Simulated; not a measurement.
Read the following structure.

```
In Ga N
1.0
     3.18588    0.00000    0.00000
    -1.59294    2.75905    0.00000
     0.00000    0.00000    5.77470
In Ga N
1 1 2
Direct
  0.00000 0.00000 0.99711
  0.66667 0.33333 0.49592
  0.66667 0.33333 0.14601
  0.00000 0.00000 0.60256
```

Question: Say what kind of structure these coordinates give.

Answer: It has the composition InGaN$_{2}$. The symmetry is that of P3m1 (No. 156), on a primitive hexagonal lattice. Cell content 1 In, 1 Ga, 2 N; Z = 1. Each In atom has four N in a distorted tetrahedral arrangement at 2.03 to 2.28 Å around it. Ga sits among four N in a tetrahedral arrangement at 1.94 to 2.02 Å. N takes two kinds of site: 1c with three In and one Ga in a distorted tetrahedral arrangement (2.03 Å to In, 2.02 Å to Ga); 1a with three Ga and one In in a distorted tetrahedral arrangement (1.94 Å to Ga, 2.28 Å to In). The bonds build a three-dimensional framework.

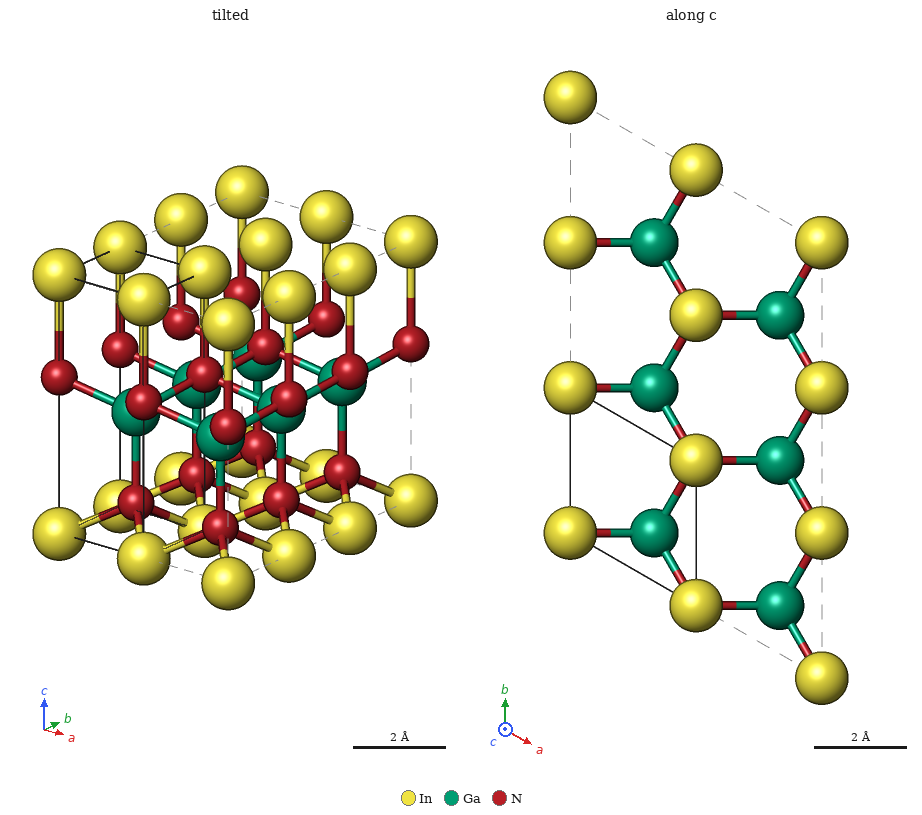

A ball-and-stick rendering, viewed slightly off an axis and along the c axis. 2×3×1 cells are drawn; the solid outline is the conventional unit cell. Colours: indium yellow, gallium teal, nitrogen red.

The structure was taken from a structure listed in the Materials Project. The cell was then strained or its atoms displaced on purpose. It went into a calculation with the program.

At this level of theory the run's own cell isn't at rest (compressed, at 11 GPa and force components up to 1.5 eV/Å), so its distances can differ from those at equilibrium, the more so the softer the solid.

Run time: the PBEsol single point behind this (4 atoms in its input) took 5.6 s of wall time on 2 threads of Arm Neoverse V1, with a peak memory of 0.42 GiB. Command: `dft run input.yaml --threads 2 --pin off --max-ram 5120MiB --backend cpu --events-out ev --progress --plain --runs-dir out`. The host was shared with other jobs. The program was a development build.
